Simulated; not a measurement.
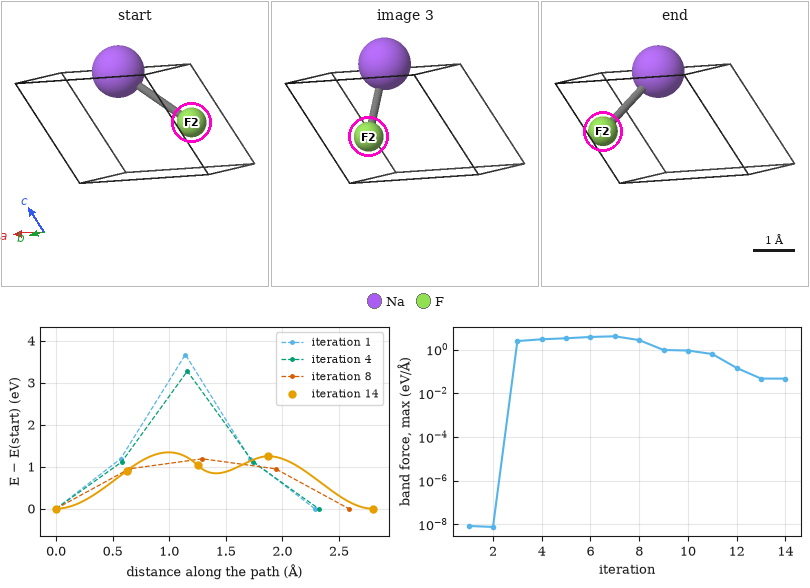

NEB run on a 2-atom cell of NaF (set up in Fm-3m). Images are numbered from 0 (start) to 4 (end). The plot follows the band through its iterations. The picture is a ball-and-stick view of the reduced simulation cell (origin moved), seen from a free direction. The moving atom is ringed, with any periodic copies. Lengths and directions refer to the drawn axes. Bonds to atoms that aren't drawn are left out.

Level of theory: DFT, PBE, PAW with the program's default frozen-core files, scalar-relativistic. Settings: plane-wave cutoff 420 eV; k-point mesh 8 × 8 × 8; Fermi-Dirac smearing 0.02 eV; 3 movable images; climbing image.

Q: How did the profile develop, and is the result final?

A: The run is converged, with reservations. The band converged in 14 iterations. The largest component of the band force went from 8.5e-09 to 0.047 eV/Å. The climbing image converged on the top of the path. The first iteration put the highest image at 3.67 eV. The two ends have the same energy, and the highest point, image 3, lies 1.25 eV above the start.

Time and hardware: the run behind this (2 atoms in its input) took 5 min of wall time on 4 threads of Arm Neoverse N1, with a peak memory of 0.86 GiB. The command was `dft run input.yaml --threads 4 --pin off --max-ram 4096MiB --backend cpu --events-out ev --progress --plain --runs-dir out`. The host was shared, and the program was a development build.
